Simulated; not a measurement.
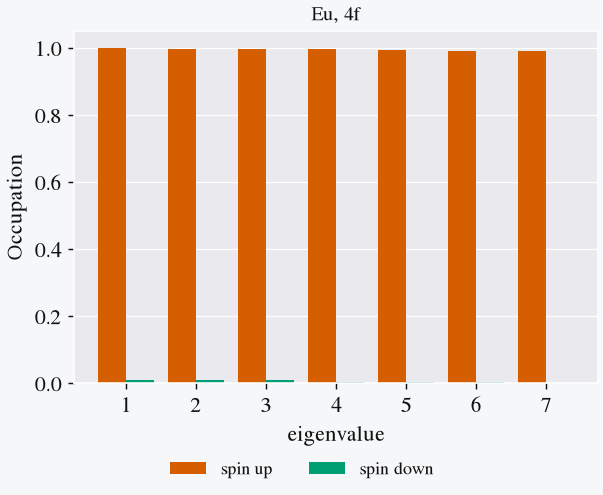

Describe the figure.

Eigenvalues of the local occupation matrix of the f shell (Löwdin-orthogonalised atomic projectors). System: CsEuCl₃, space group P1, 20 atoms in the cell. Level of theory: DFT PBEsol, scalar-relativistic, plane waves, PAW, spin-polarised, 2×2×2 k mesh, 420 eV cutoff, Gaussian smearing of 0.02 eV.

Counting eigenvalues over 0.6 as filled, Eu has 7 filled f states (f⁷), 7 up and 0 down; the eigenvalues sum to 7.0.

The run may have settled in a state above the lowest, so this need not be the ground state. Spin-orbit coupling is left out, which matters for Eu. Open shells can settle in several states, and this one need not be the lowest.

Time and hardware: the PBEsol relaxation behind this (20 atoms in its input) took 1.8 min on 8 threads of Intel Xeon 6975P-C (Granite Rapids), with a peak memory of 3.5 GiB. The host was shared, and the program was a development build.
